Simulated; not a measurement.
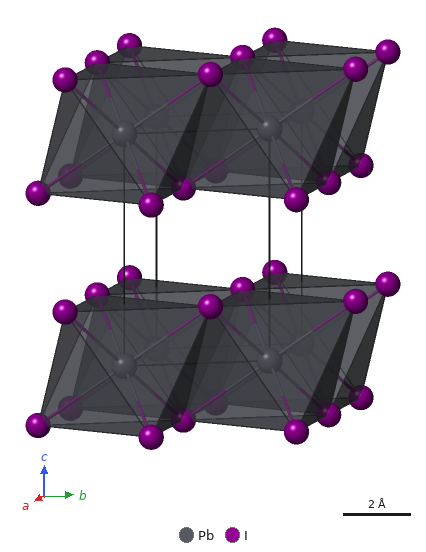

Reference structure: solid PbI2 (set up in P-3m1). A polyhedral model of the cell of the calculation, seen slightly off an axis.

Level of theory: DFT, PBEsol, all-electron PAW with datasets made for the crystal, scalar-relativistic. Settings: plane-wave cutoff 240 eV; k-point mesh 8 × 8 × 5; occupations fermi dirac; smearing width 0.02 eV; no spin polarisation.

Change: The cell is strained by −1.0 % along c and none across it (volume −1.0 %), the atoms keeping their fractional coordinates. No relaxation follows.

Predict the response.

Near-neighbour distances before and after: I–Pb 3.215 → 3.204 Å. The space group stays P-3m1 (No. 164). The energy changes by less than 1 meV per atom. The pressure goes from 0.1 to 0.3 GPa. The principal stresses (compression positive) are 0.5 GPa along c and 0.3 GPa across it. The largest forces, 0.069 eV/Å, act on 2 I atoms of the calculation's cell. The gap on the k-mesh: 2.19 eV before, 2.16 eV after.

Limits of the set-up: without a dispersion correction the spacing of layers or molecules that only dispersion holds together is unreliable.

Run times: of two timed runs behind this (inputs of 3 atoms), the shorter took 4.9 s of wall time and the longer 18 s, on one thread of AMD EPYC 7R43 (Zen 3) or AMD EPYC 9R45 (Zen 5). Launch command: `dft run input.yaml --threads 1 --pin off --max-ram 4096MiB --backend cpu --events-out ev --progress --plain --runs-dir out`. The hosts were shared, and the program was a development build.
